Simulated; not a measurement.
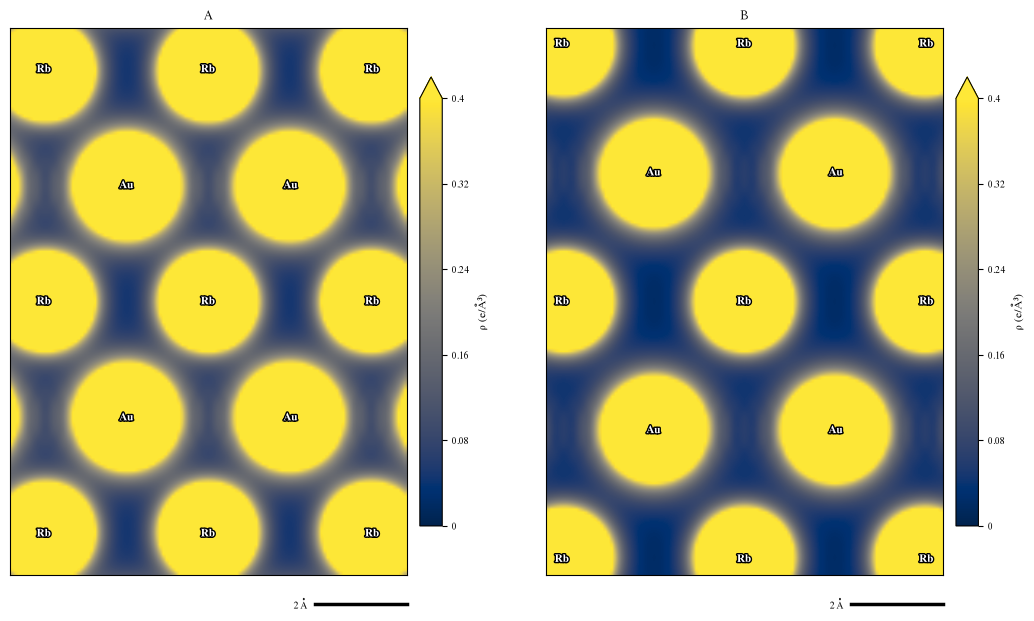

RbAu. The valence electron density of two cells that differ in size, on the (110) plane of each (indices in the axes of the calculation cell), at one length scale and on one colour scale; one has 22.8 and the other 31.2 Å³ an atom.

Space group Pm-3m.

Method: DFT LDA, scalar-relativistic, plane waves, PAW.

The larger cell:

```
CELL_PARAMETERS angstrom
3.96534 0.00000 0.00000
0.00000 3.96534 0.00000
0.00000 0.00000 3.96534
ATOMIC_POSITIONS crystal
Rb 0.50000 0.50000 0.50000
Au 0.00000 0.00000 0.00000
```

The smaller cell: a = 3.573 Å, b = 3.573 Å, c = 3.573 Å, α = 90.00°, β = 90.00°, γ = 90.00°.

> Which panel shows the smaller cell, and what does the compression change?

Panel A is the smaller cell, by 27 % in volume. From the larger cell to the smaller, Rb–Au goes from 3.43 to 3.09 Å, and the density at its midpoint from 0.09 to 0.17 e/Å³; the pressure goes from −1.0 to 12 GPa.

Timing: of two timed runs behind this (inputs of 2 atoms), the shorter took 12 s of wall time and the longer 13 s, on one thread of virtual AMD Turin (Zen 5). The hosts were shared, so the times are rough. The program was a development build.
